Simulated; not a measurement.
# TlBiTe2: a jump into a vacancy on the Bi sites

Aim: for TlBiTe2, estimate the barrier for vacancy migration on the Bi sites.

The COD entry's cell or inner coordinates are ideal or old and differ from later refinements, so a difference from it is no clean test against experiment.

Computed with an electronic-structure code (DFT PBE, scalar-relativistic, plane waves, PAW, unless a step's input says otherwise).

5 further runs of the same task are left out: 2 that didn't finish, 3 set aside as unsound or not needed.

## 1. Starting point

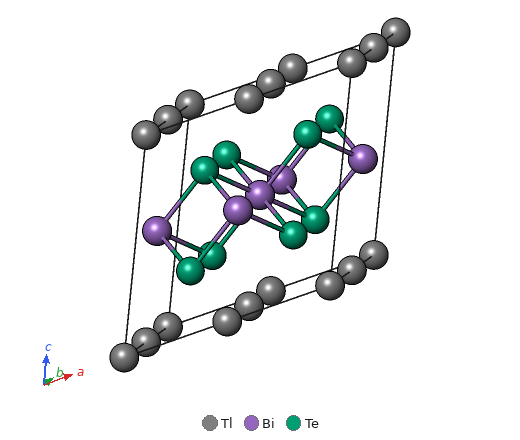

The starting structure, seen slightly off an axis (thallium grey, bismuth purple, tellurium teal). Atoms on the faces are drawn again on the opposite ones.

As a file:

```
Tl Bi Te
1.0
     4.58406   -7.93982    0.00000
    -4.58406   -7.93982    0.00000
     0.00000   -5.29321   -7.98438
Tl Bi Te
4 3 8
Cartesian
  0.0000 -7.9398 0.0000
  -2.2920 -3.9699 0.0000
  2.2920 -3.9699 0.0000
  0.0000 0.0000 0.0000
  2.2920 -6.6165 -3.9922
  -2.2920 -6.6165 -3.9922
  0.0000 -10.5864 -3.9922
  0.0000 -7.9398 -5.7644
  2.2920 -11.9097 -5.7644
  -2.2920 -11.9097 -5.7644
  0.0000 -15.8796 -5.7644
  0.0000 -13.2330 -2.2199
  -2.2920 -9.2631 -2.2199
  2.2920 -9.2631 -2.2199
  0.0000 -5.2932 -2.2199
```

It is built from the cell relaxed beforehand with the same method (36.33 Å³/atom).

## 2. Setting up the jump

The supercell lacks one Bi atom, at fractional position (0.000, 0.000, 0.500), and holds 15 atoms. Atom 5 (Bi), 4.58 Å away, is to jump into the empty site. The cell is fixed.

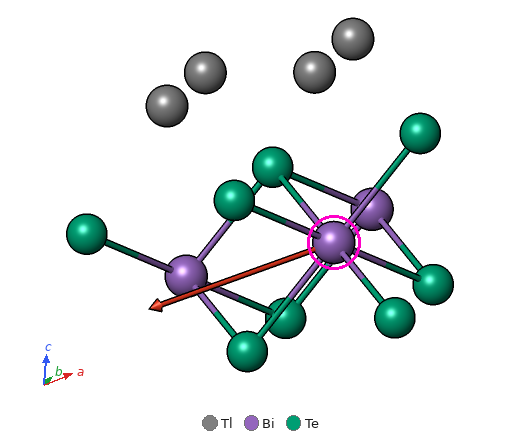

The start: atom 5 is ringed, and the arrow points to the vacancy. Each atom of the cell is drawn once, at one copy chosen for all pictures, so bonds across the cell's faces may be missing.

## 3. Relaxing around the vacancy

input.yaml reads:

```yaml
crystal:
  lattice:
    - [4.5840574806, -7.9398204613, 0.0]
    - [-4.5840574806, -7.9398204613, 0.0]
    - [0.0, -5.2932136409, -7.9843782878]
  atoms:
    - { symbol: Tl, position: [0.5, 0.5, 0.0] }
    - { symbol: Tl, position: [0.0, 0.5, 0.0] }
    - { symbol: Tl, position: [0.5, 0.0, 0.0] }
    - { symbol: Tl, position: [0.0, 0.0, 0.0] }
    - { symbol: Bi, position: [0.5, 0.0, 0.5] }
    - { symbol: Bi, position: [0.0, 0.5, 0.5] }
    - { symbol: Bi, position: [0.5, 0.5, 0.5] }
    - { symbol: Te, position: [0.2593452307, 0.2593452307, 0.7219643079] }
    - { symbol: Te, position: [0.7593452307, 0.2593452307, 0.7219643079] }
    - { symbol: Te, position: [0.2593452307, 0.7593452307, 0.7219643079] }
    - { symbol: Te, position: [0.7593452307, 0.7593452307, 0.7219643079] }
    - { symbol: Te, position: [0.7406547693, 0.7406547693, 0.2780356921] }
    - { symbol: Te, position: [0.2406547693, 0.7406547693, 0.2780356921] }
    - { symbol: Te, position: [0.7406547693, 0.2406547693, 0.2780356921] }
    - { symbol: Te, position: [0.2406547693, 0.2406547693, 0.2780356921] }
basis:
  ecutwfc: 420
kpoints:
  mp_grid: { grid: [3, 3, 4] }
hamiltonian:
  xc: pbe
scf:
  occupations: { method: gaussian, width: 0.05 }
output:
  forces: true
  stress: true
  eigenvalues: true
  write_density: true
  write_potential: true
  elf: true
  volumetric_format: npy
relax:
  adjacent_minimum: "off"
  f_tol: 0.02
  max_steps: 50
```

Command:

```
$ dft run input.yaml --threads 4 --pin off --max-ram 9216MiB --backend cpu --events-out ev --progress --plain --runs-dir out
```

The program printed (excerpt; [...] marks lines left out):

```text
Warning: crystal.symmetry: narrowed to the stabiliser of the k-point mesh — unitary ops 12 → 4; excluded 8 operations that carry a point of the 3×3×4 mesh (shift [0, 0, 0]) off the mesh (the run samples exactly the mesh kpoints.mp_grid names, as under crystal.symmetry.detect: false, and [...]
Warning: output.stress: scf.convergence.dr2_threshold = 1e-7 eV (the SCF's general default) is looser than the 1.5e-9 eV advised for a printed stress (1e-10 eV for each atom of the cell: 15). What an SCF threshold leaves in a stress goes as its square root, and in the free energy as the [...]
Warning: RAYON_NUM_THREADS=4 ignored (pool sized by the plan → 4); use --threads N
[...]
Pseudopotentials: kind: paw
Pseudopotential: Tl, paw, valence charge 13, recommended cutoff 420 eV (normal), Tl.paw
Pseudopotential: Bi, paw, valence charge 15, recommended cutoff 420 eV (normal), Bi.paw
Pseudopotential: Te, paw, valence charge 16, recommended cutoff 420 eV (normal), Te.paw
Functional definition: PBE
[...]
    - { symbol: Tl, position: [0.5, 1.1258319245753144e-17, 2.8968625387301917e-19] }
    - { symbol: Tl, position: [-1.1260023309343331e-20, -4.14913711233113e-19, 2.896862537395119e-19] }
    - { symbol: Bi, position: [0.5000000000000001, 5.551115123125783e-17, 0.5] }
    - { symbol: Bi, position: [5.551115123125783e-17, 0.5000000000000001, 0.5] }
    - { symbol: Bi, position: [0.5000000000000001, 0.5000000000000001, 0.5] }
    - { symbol: Te, position: [0.25874369973573474, 0.25874369973573474, 0.7240116972721096] }
    - { symbol: Te, position: [0.7420261441541617, 0.27155442012747233, 0.7444347542821802] }
    - { symbol: Te, position: [0.27155442012747233, 0.7420261441541617, 0.7444347542821802] }
    - { symbol: Te, position: [0.7423591482617251, 0.7423591482617251, 0.7439660427235139] }
    - { symbol: Te, position: [0.7412563002642651, 0.7412563002642651, 0.27598830272789043] }
    - { symbol: Te, position: [0.2579738558458383, 0.7284455798725277, 0.2555652457178198] }
    - { symbol: Te, position: [0.7284455798725277, 0.2579738558458383, 0.2555652457178198] }
    - { symbol: Te, position: [0.2576408517382751, 0.2576408517382751, 0.2560339572764861] }
```

Run time: 1.8 min. Hardware: 4 threads of Arm Neoverse V1, shared host; peak memory 2.3 GiB.

Relaxation path:

| step | E - E(step 1) (eV/cell) | largest force component (eV/Å) |
| --- | --- | --- |
| 1 | 0.0000 | 0.2291 |
| 2 | -0.1144 | 0.1152 |
| 3 | -0.1643 | 0.0905 |
| 4 | -0.1830 | 0.0051 |
| 5 | -0.1830 | 0.0051 |

Step 1 is the start.

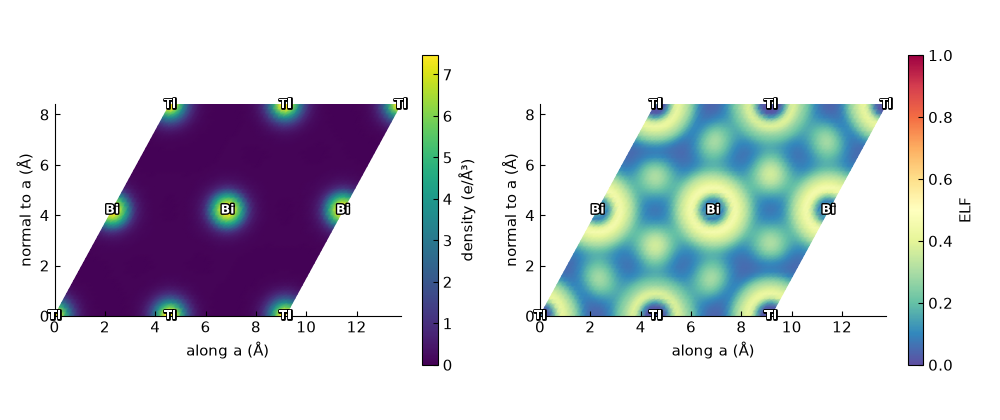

Density (left) and ELF (right) in a lattice plane of the grid's cell (edges 9.17 and 9.58 Å, at 0.500 of the third edge), which holds Tl and Bi. Only atoms in the plane are labelled; the density scale stops at 7.46 e/Å³. Both are smooth fields of the valence electrons: close to the nuclei they are not physical.

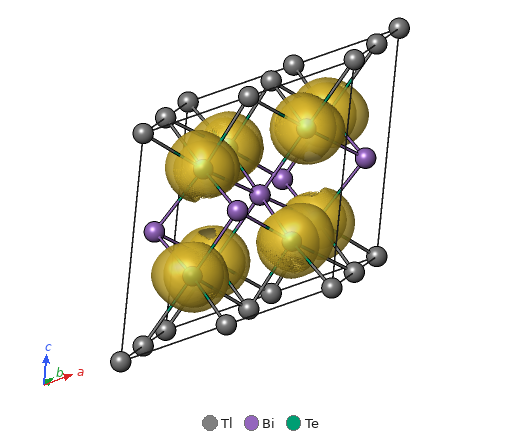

Surface of ELF = 0.63, drawn in one cell.

The highest ELF values outside the cores: 0.77 beside Te, off the lines to its neighbours, 1.4 Å from Te; 0.69 on the Te–Tl line, 1.3 Å from Te; 0.68 on the Te–Bi line, 1.3 Å from Te.

[end of part 1 of 3]
